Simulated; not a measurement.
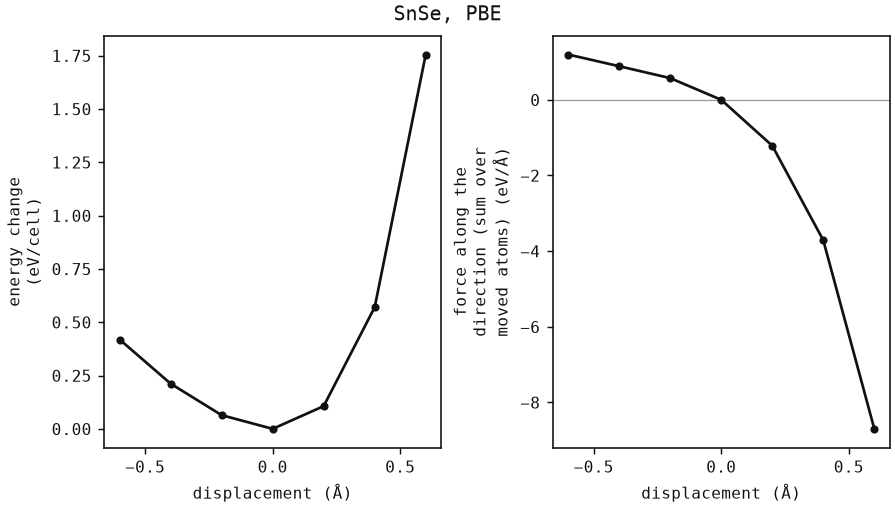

Energy change and force along the direction (sum over moved atoms) against displacement for SnSe, space group Pnma (No. 62).

The energy rises on both sides of the starting structure, which is therefore the lowest of these points. The energy change is 0.42 eV/cell at displacement −0.6 Å and 1.76 eV/cell at 0.6 Å; the lowest computed point is at displacement 0.0 Å (0.00 eV/cell). The force along the direction (sum over moved atoms) falls from 1.20 eV/Å at displacement −0.6 Å to −8.70 eV/Å at 0.6 Å, and changes sign near 0.0 Å. The harmonic force constant k (E = k x²/2 near the start) is 4.07 eV/Å².

Calculation: one atom of a crystal moved along a line, all else fixed, by plane-wave density functional theory with PAW datasets, free energies less that of the undisturbed cell; scalar-relativistic. Level: PBE, no spin polarisation.

- wave cutoff: 420 eV
- k mesh: 4×6×6
- occupations: Gaussian
- smearing width: 0.05 eV
- k shift: (0, 0, 0) (mesh steps)
- start: relaxed
- moved atom: 1
- direction: (0.9883, 0, −0.1522) (Cartesian unit vector)

The given structure:
```
CELL_PARAMETERS angstrom
11.79417 0.00000 0.00000
0.00000 4.20701 0.00000
0.00000 0.00000 4.56710
ATOMIC_POSITIONS crystal
Sn 0.12148 0.25000 0.11646
Sn 0.87852 0.75000 0.88354
Sn 0.37852 0.75000 0.61646
Sn 0.62148 0.25000 0.38354
Se 0.85488 0.25000 0.47633
Se 0.14512 0.75000 0.52367
Se 0.64512 0.75000 0.97633
Se 0.35488 0.25000 0.02367
```

Timing: 7 of the runs behind this (PBE single point; inputs of 8 atoms) took 33 to 67 s of wall time each (median 49 s), on 2 threads of Arm Neoverse V1. Launch command: `dft run input.yaml --threads 2 --pin off --max-ram 5120MiB --backend cpu --events-out ev --progress --plain --runs-dir out`. The hosts were shared, and the program was a development build.
